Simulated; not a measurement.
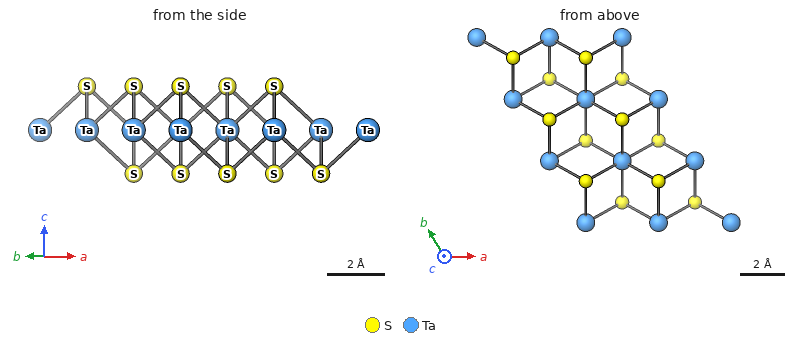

A ball-and-stick picture of a periodic sheet, seen from the side and from above. The surface normal points up in side views; the vacuum is left out. 2×3 cells are drawn in the plane, with atoms at the edges repeated.

The cell holds 1 Ta, 2 S.

### What do the upper and lower surfaces expose?

The top face ends in S, the bottom face in S. The two faces are alike.

### How thick is it?

About 3.1 Å from the lowest to the highest atom.

### Write the layer sequence, upper face first.

Three planes: S / Ta / S.

### How do the atoms link up?

The coordination shell of S holds three Ta in a trigonal pyramidal arrangement at about 2.5 Å. The coordination shell of Ta holds six S in a distorted octahedral arrangement at about 2.5 Å. Some metal-metal contacts may not be counted. The contacts within bonding distance build TaS2 layers parallel to the surface.

It goes back to a structure based on an entry of the Crystallography Open Database, from which a slab or single sheet was cut. The cell was then strained or its atoms displaced on purpose. The atoms were relaxed in a fixed cell with DFT PBE+D3(BJ), scalar-relativistic, plane waves, PAW.

The PBE+D3(BJ) relaxation behind this (3 atoms in its input) needed 74 s on one thread (processor not recorded). The program was a development build.
